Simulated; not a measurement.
# What a change does: single-point calculation on Al$_{2}$Cu

System: Al$_{2}$Cu (P4/mmm, 3 atoms in the cell).
Method of the first run: Kohn-Sham DFT of a periodic cell, LDA, built-in PAW, no spin polarisation.

The structure derives from a Materials Project entry. Text and figures count atoms from 1; the logs count them from 0 in places.

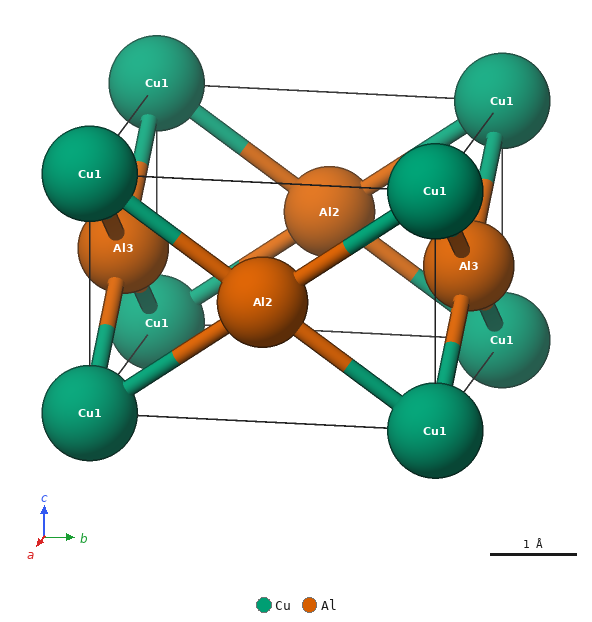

The structure as given in the input (ball-and-stick view of the cell of the calculation, seen slightly off an axis; atoms are numbered from 1 in the order of the input). Near neighbours in the crystal (not all of them lie inside the picture): Cu has 8 Al at 2.51 Å; Al has 4 Cu at 2.51 Å.

### Input file, the first run
```yaml
crystal:
  lattice:
    - [4.105182, 0.0, 0.0]
    - [0.0, 4.105182, 0.0]
    - [0.0, 0.0, 2.891313]
  atoms:
    - { symbol: Cu, position: [0.0, 0.0, 0.0] }
    - { symbol: Al, position: [0.0, 0.5, 0.5] }
    - { symbol: Al, position: [0.5, 0.0, 0.5] }
hamiltonian:
  xc: lda
  pseudopotentials: { kind: paw }
kpoints:
  mp_grid: { grid: [7, 7, 9] }
scf:
  occupations: { method: fermi_dirac, width: 0.05 }
output:
  forces: true
  stress: true
  eigenvalues: true
```

Command:
```bash
dft run input.yaml --threads 2 --pin off --max-ram 5632MiB --backend cpu --events-out ev --progress --plain --runs-dir out
```

Hardware: 2 threads of Arm Neoverse V2, 128 GiB of memory available, shared host.

### Output, shortened to warnings, some set-up lines, iterations and results (the first run)
```
Basis set: ecut = 420 eV, 945 PW (Γ)
Symmetry: 16 space group operations
k-points: 50 of 441
Initial density: superposition of atomic densities (neutral atoms: chi_scale 0, normalization atom), corrected by the library's trained network
[...]
SCF iter   1: F=—  HF=-7581.587217 eV  |F-HF|=—  |Δ(HF+E_count)|=         —  Δρ=1.20e-2  dr2=3.30e-2  ethr=1.77e-3  ⟨swp⟩=5.5  Hψ=4430  notcnv=0
SCF iter   2: F=—  HF=-7581.580134 eV  |F-HF|=—  |Δ(HF+E_count)|=   7.08e-3  Δρ=2.14e-3  dr2=2.53e-3  ethr=1.32e-4  ⟨swp⟩=2.0  Hψ=1803  notcnv=0  defer=5
SCF iter   3: F=—  HF=-7581.579564 eV  |F-HF|=—  |Δ(HF+E_count)|=   5.70e-4  Δρ=1.73e-3  dr2=1.08e-3  ethr=1.01e-5  ⟨swp⟩=2.1  Hψ=1099  notcnv=0  defer=5
SCF iter   4: F=—  HF=-7581.579263 eV  |F-HF|=—  |Δ(HF+E_count)|=   3.01e-4  Δρ=3.38e-4  dr2=7.45e-5  ethr=4.32e-6  ⟨swp⟩=1.0  Hψ=845  notcnv=0  defer=5
SCF iter   5: F=—  HF=-7581.579232 eV  |F-HF|=—  |Δ(HF+E_count)|=   3.07e-5  Δρ=4.02e-5  dr2=1.70e-6  ethr=2.98e-7  ⟨swp⟩=2.1  Hψ=1133  notcnv=0  defer=5
SCF iter   6: F=—  HF=-7581.579232 eV  |F-HF|=—  |Δ(HF+E_count)|=   1.04e-7  Δρ=2.60e-5  dr2=4.64e-7  ethr=6.81e-9  ⟨swp⟩=2.3  Hψ=1258  notcnv=0  defer=5
SCF iter   7: F=-7581.579232 eV  HF=-7581.579232 eV  |F-HF|=1.35e-9  |Δ(HF+E_count)|=   3.42e-8  Δρ=5.07e-6  dr2=1.42e-8  ethr=4.00e-10  ⟨swp⟩=3.1  Hψ=3050  notcnv=0
SCF 1 converged in 7 iterations: F = -7581.579232 eV  dr2 = 1.42e-8
SCF converged after 7 iterations
Free energy (F): -7581.579232 eV
Harris-Foulkes:  -7581.579232 eV  (|F-HF|=1.35e-9)
Internal energy: -7581.566666 eV  (E = F + TS)
E sigma→0 (E₀):  -7581.572949 eV
Entropy (-TS):   -0.012566 eV (-4.189 meV/atom)
Fermi energy:    9.100493 eV
--- Per-component energies (eV) ---
  E_band       = -500.592321
  E_kinetic    = 345.925786
  E_local      = -6185.289602  (includes V_loc(G=0)·N_el)
  E_nonlocal   = 410.991996
  E_hartree    = 2777.679204
  E_xc         = -168.191585
  E_vxc        = -174.761461  (∫ρ·V_xc dr)
  E_paw        = -2475.763538  (= ΣΔE_a)
  E_vpaw       = -452.812054  (= ΣTr[D̂ρ^β])
  E_aug_tail   = 0.000195  (compensation charges beyond the density's cutoff)
  E_ewald      = -2287.480215
  E_core_change = 0.561093  (= ΣΔE_core)
  E_smearing   = -0.012566  (= −TS)
  E_closure    = 0.000000  (closes the sum)
  Σ components = -7581.579232   (vs F -7581.579232, Δ=0.00e0)
--- Forces (eV/Å), atoms counted from 1 ---
  atom   1  Cu    -0.00000000     0.00000000     0.00000000
  atom   2  Al     0.00000000     0.00000000     0.00000000
  atom   3  Al    -0.00000000     0.00000000     0.00000000
  max |Σ_I F_I| component: 9.86e-31 eV/Å
--- Stress (GPa, compression-positive) ---
       -4.634207       0.000000       0.000000
        0.000000      -4.634207       0.000000
        0.000000       0.000000      -5.867346
  P = ⅓ Tr σ = -5.0453 GPa (-50.453 kbar)
```

For the second run the input was changed thus:
```diff
-    - [4.105182, 0.0, 0.0]
-    - [0.0, 4.105182, 0.0]
-    - [0.0, 0.0, 2.891313]
+    - [4.0776296128, 0.0, 0.0]
+    - [0.0, 4.0776296128, 0.0]
+    - [0.0, 0.0, 2.8719076301]
```

What does this change do to the results?

With the same functional and potentials, the second run lies 8.6 meV per atom lower. The pressure goes from −5.05 to −3.36 GPa. The volume per atom goes from 16.24 to 15.92 Å³. The cell is scaled evenly with the atoms at fixed fractional positions, so −ΔP/Δ ln V estimates the bulk modulus midway between the two volumes: about 83 GPa. The number of SCF iterations is the same. The plane waves at Γ go from 945 to 929.

### Output, shortened to warnings, some set-up lines, iterations and results (the second run)
```
Basis set: ecut = 420 eV, 929 PW (Γ)
Symmetry: 16 space group operations
k-points: 50 of 441
Initial density: superposition of atomic densities (neutral atoms: chi_scale 0, normalization atom), corrected by the library's trained network
[...]
SCF iter   1: F=—  HF=-7581.613980 eV  |F-HF|=—  |Δ(HF+E_count)|=         —  Δρ=1.31e-2  dr2=3.96e-2  ethr=1.77e-3  ⟨swp⟩=5.5  Hψ=4450  notcnv=0
SCF iter   2: F=—  HF=-7581.605842 eV  |F-HF|=—  |Δ(HF+E_count)|=   8.14e-3  Δρ=2.08e-3  dr2=2.20e-3  ethr=1.58e-4  ⟨swp⟩=2.0  Hψ=1802  notcnv=0  defer=7
SCF iter   3: F=—  HF=-7581.605223 eV  |F-HF|=—  |Δ(HF+E_count)|=   6.19e-4  Δρ=1.77e-3  dr2=1.04e-3  ethr=8.80e-6  ⟨swp⟩=2.1  Hψ=1117  notcnv=0  defer=7
SCF iter   4: F=—  HF=-7581.604933 eV  |F-HF|=—  |Δ(HF+E_count)|=   2.90e-4  Δρ=3.85e-4  dr2=8.41e-5  ethr=4.15e-6  ⟨swp⟩=1.0  Hψ=843  notcnv=0  defer=7
SCF iter   5: F=—  HF=-7581.604906 eV  |F-HF|=—  |Δ(HF+E_count)|=   2.65e-5  Δρ=4.42e-5  dr2=2.01e-6  ethr=3.36e-7  ⟨swp⟩=2.0  Hψ=1104  notcnv=0  defer=7
SCF iter   6: F=—  HF=-7581.604906 eV  |F-HF|=—  |Δ(HF+E_count)|=   2.31e-7  Δρ=2.39e-5  dr2=4.03e-7  ethr=8.04e-9  ⟨swp⟩=2.2  Hψ=1245  notcnv=0  defer=7
SCF iter   7: F=-7581.604906 eV  HF=-7581.604906 eV  |F-HF|=3.08e-9  |Δ(HF+E_count)|=   3.02e-8  Δρ=5.26e-6  dr2=1.77e-8  ethr=4.00e-10  ⟨swp⟩=4.4  Hψ=2870  notcnv=0
SCF 1 converged in 7 iterations: F = -7581.604906 eV  dr2 = 1.77e-8
SCF converged after 7 iterations
Free energy (F): -7581.604906 eV
Harris-Foulkes:  -7581.604906 eV  (|F-HF|=3.08e-9)
Internal energy: -7581.592573 eV  (E = F + TS)
E sigma→0 (E₀):  -7581.598740 eV
Entropy (-TS):   -0.012333 eV (-4.111 meV/atom)
Fermi energy:    9.358009 eV
--- Per-component energies (eV) ---
  E_band       = -496.151995
  E_kinetic    = 346.766274
  E_local      = -6159.186252  (includes V_loc(G=0)·N_el)
  E_nonlocal   = 410.862641
  E_hartree    = 2766.590558
  E_xc         = -168.650550
  E_vxc        = -175.347989  (∫ρ·V_xc dr)
  E_paw        = -2475.599905  (= ΣΔE_a)
  E_vpaw       = -452.424229  (= ΣTr[D̂ρ^β])
  E_aug_tail   = 0.000200  (compensation charges beyond the density's cutoff)
  E_ewald      = -2302.936632
  E_core_change = 0.561093  (= ΣΔE_core)
  E_smearing   = -0.012333  (= −TS)
  E_closure    = -0.000000  (closes the sum)
  Σ components = -7581.604906   (vs F -7581.604906, Δ=0.00e0)
--- Forces (eV/Å), atoms counted from 1 ---
  atom   1  Cu     0.00000000     0.00000000     0.00000000
  atom   2  Al    -0.00000000     0.00000000     0.00000000
  atom   3  Al    -0.00000000    -0.00000000     0.00000000
  max |Σ_I F_I| component: 9.86e-31 eV/Å
--- Stress (GPa, compression-positive) ---
       -2.950899       0.000000       0.000000
        0.000000      -2.950899       0.000000
        0.000000       0.000000      -4.181171
  P = ⅓ Tr σ = -3.3610 GPa (-33.610 kbar)
```

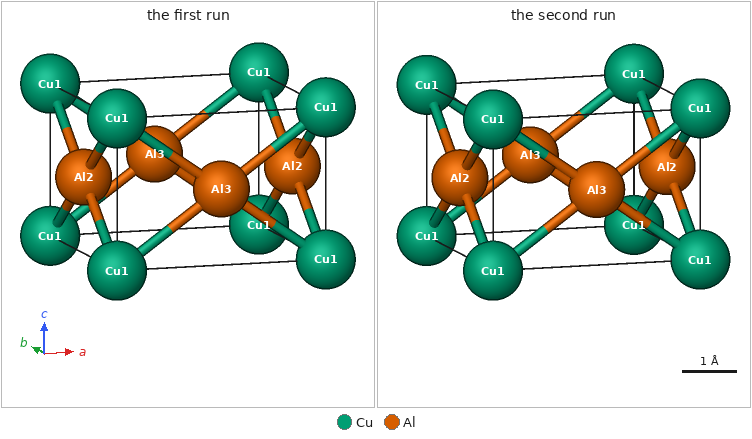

The two input geometries at one scale (ball-and-stick view of the cell of the calculation, seen slightly off an axis). The atoms keep their places relative to the cell (all moves are under 0.005 Å). The volume changes by −2.0 %, with a = b 4.105 → 4.078 Å (−0.7 %), c 2.891 → 2.872 Å (−0.7 %). Among the contacts that change: Cu1–Al2 2.511 → 2.494 Å.

### The two runs side by side

| quantity | the first run | the second run |
| --- | --- | --- |
| outcome | converged | converged |
| free energy per atom (eV) | −2527.1931 | −2527.2016 |
| energy per atom, smearing taken to zero (eV) | −2527.1910 | −2527.1996 |
| gap on the mesh (eV) | 0.00 | 0.00 |
| pressure (GPa) | −5.05 | −3.36 |
| volume per atom (Å³) | 16.24 | 15.92 |
| largest force (eV/Å) | 0.000 | 0.000 |
| SCF iterations | 7 | 7 |
| irreducible k-points | 50 | 50 |
| plane waves at Γ | 945 | 929 |
| wall time (shared host) | 1.3 s | 1.3 s |

For the first run: The cell is under a tension of 5.0 GPa at this level, so it is not at its volume of zero pressure.
